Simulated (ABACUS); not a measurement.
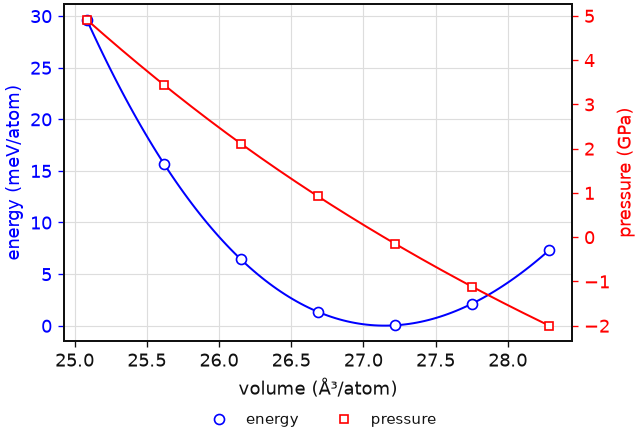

The plot gives the computed energy and pressure against volume for PbS, space group R3m (No. 160).

Cell as given: a = 4.227 Å, b = 4.227 Å, c = 4.227 Å, α = 59.98°, β = 59.98°, γ = 59.98°; 2 atoms.

How it was computed, with ABACUS 3.10.1: DFT in plane waves or numerical atomic orbitals with pseudopotentials, no spin polarisation; energies at scaled volumes of the given cell, shape and fractions fixed, counted from the fit's minimum, third-order Birch-Murnaghan fit. Level: PBE.

```json
{"setting": "k mesh", "value": "8×8×8"}
{"setting": "occupations", "value": "Fermi–Dirac"}
{"setting": "smearing width", "value": "0.05 eV"}
{"setting": "potentials", "value": "PseudoDojo NC SR 0.4.1 PBE standard"}
{"setting": "wave cutoff", "value": "857.2 eV"}
{"setting": "density cutoff", "value": "3429 eV"}
{"setting": "program settings", "value": "basis pw"}
```

Tabulate the plotted points.

```tsv
volume (Å³/atom)	energy (meV/atom)	pressure (GPa)
25.08	29.64	4.91
25.62	15.71	3.44
26.15	6.42	2.11
26.69	1.33	0.92
27.22	0.03	-0.15
27.75	2.14	-1.12
28.29	7.31	-2.00
```

Note: spin-orbit coupling left out, heavy elements; the atomic fractions, and in a volume scan the shape, are frozen while scaling, which makes layered, chain and framework solids too stiff.

Timing: 8 timed runs behind this (PBE equation of state; inputs of 2 atoms) took 15 s to 2.4 min of wall time each (median 21 s), on 4 MPI ranks of Intel Xeon Platinum 8488C (Sapphire Rapids). Launch command: `OMP_NUM_THREADS=1 mpirun -np 4 abacus > log`. The hosts were shared, so the times are rough.
